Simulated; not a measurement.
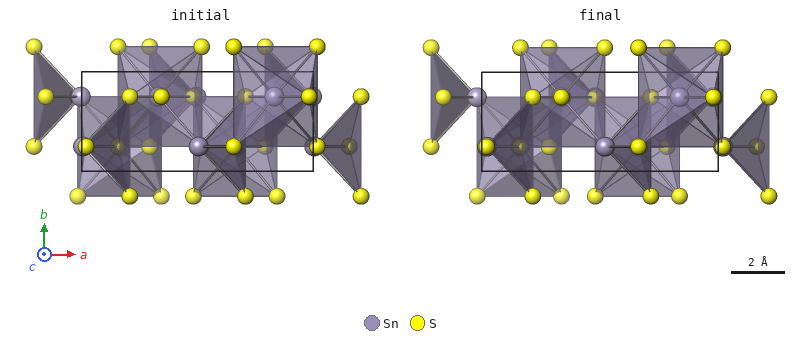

The structure of crystalline Sn₂S₃ (built on the database structure type) before (left) and after (right) a relaxation, at one scale.

The picture is a polyhedral view of the cell of the calculation, seen along the c axis.

Level of theory: DFT, r2SCAN+rVV10, plane waves, PAW.

The input:
```yaml
crystal:
  lattice:
    - [8.7845111981, 0.0, 0.0]
    - [0.0, 3.7871341778, 0.0]
    - [0.0, 0.0, 13.8154896739]
  atoms:
    - { symbol: Sn, position: [0.3317874321, 0.75, 0.551903961] }
    - { symbol: Sn, position: [0.6682125679, 0.25, 0.448096039] }
    - { symbol: Sn, position: [0.8317874321, 0.75, 0.948096039] }
    - { symbol: Sn, position: [0.1682125679, 0.25, 0.051903961] }
    - { symbol: Sn, position: [0.9954480251, 0.75, 0.3300849588] }
    - { symbol: Sn, position: [0.0045519749, 0.25, 0.6699150412] }
    - { symbol: Sn, position: [0.4954480251, 0.75, 0.1699150412] }
    - { symbol: Sn, position: [0.5045519749, 0.25, 0.8300849588] }
    - { symbol: S, position: [0.4823368117, 0.75, 0.3909744342] }
    - { symbol: S, position: [0.5176631883, 0.25, 0.6090255658] }
    - { symbol: S, position: [0.9823368117, 0.75, 0.1090255658] }
    - { symbol: S, position: [0.0176631883, 0.25, 0.8909744342] }
    - { symbol: S, position: [0.8436766311, 0.75, 0.5079176527] }
    - { symbol: S, position: [0.1563233689, 0.25, 0.4920823473] }
    - { symbol: S, position: [0.3436766311, 0.75, 0.9920823473] }
    - { symbol: S, position: [0.6563233689, 0.25, 0.0079176527] }
    - { symbol: S, position: [0.207193445, 0.75, 0.715389168] }
    - { symbol: S, position: [0.792806555, 0.25, 0.284610832] }
    - { symbol: S, position: [0.707193445, 0.75, 0.784610832] }
    - { symbol: S, position: [0.292806555, 0.25, 0.215389168] }
kpoints:
  mp_grid: { grid: [4, 6, 2] }
hamiltonian:
  xc: r2scan
  dispersion: rvv10
scf:
  occupations: { method: fermi_dirac, width: 0.02 }
relax:
  f_tol: 0.005
  cell: {}
```

> Describe what moved and what it gained.

The largest moves relative to the cell, 0.15 Å, are those of Sn5, Sn6, Sn7 and Sn8. Sn7 goes roughly along −a. By element the largest moves are Sn 0.15 Å, S 0.09 Å. The drawn cell changes as follows: a 8.785 → 8.970 Å (+2.1 %), b 3.787 → 3.760 Å (−0.7 %), c 13.815 → 14.079 Å (+1.9 %); the volume changes by +3.3 %. Among the contacts that change: Sn5–S11 3.056 → 3.171 Å, Sn5–S13 2.795 → 2.740 Å, Sn5–S18 2.674 → 2.638 Å, Sn1–S9 2.587 → 2.571 Å. The space group stays Pnma (No. 62). Over 7 accepted moves (9 points after the start) the energy falls by 5.2 meV per atom. The largest force component goes from 0.23 to 0.00023 eV/Å. The pressure goes from −0.26 to 0.00 GPa. The line search rejected the trial step at point 1 of the run, counted from 0. At 1 point the geometry stayed and the basis and grid were re-selected for the new cell (energy shift of 0.1 meV per atom at most each time).

Time and hardware: the r2SCAN+rVV10 relaxation behind this (20 atoms in its input) took 75 s on one NVIDIA H100 GPU, with 2 threads of AMD EPYC 7R13 (Zen 3). The host was shared, and the program was a development build.
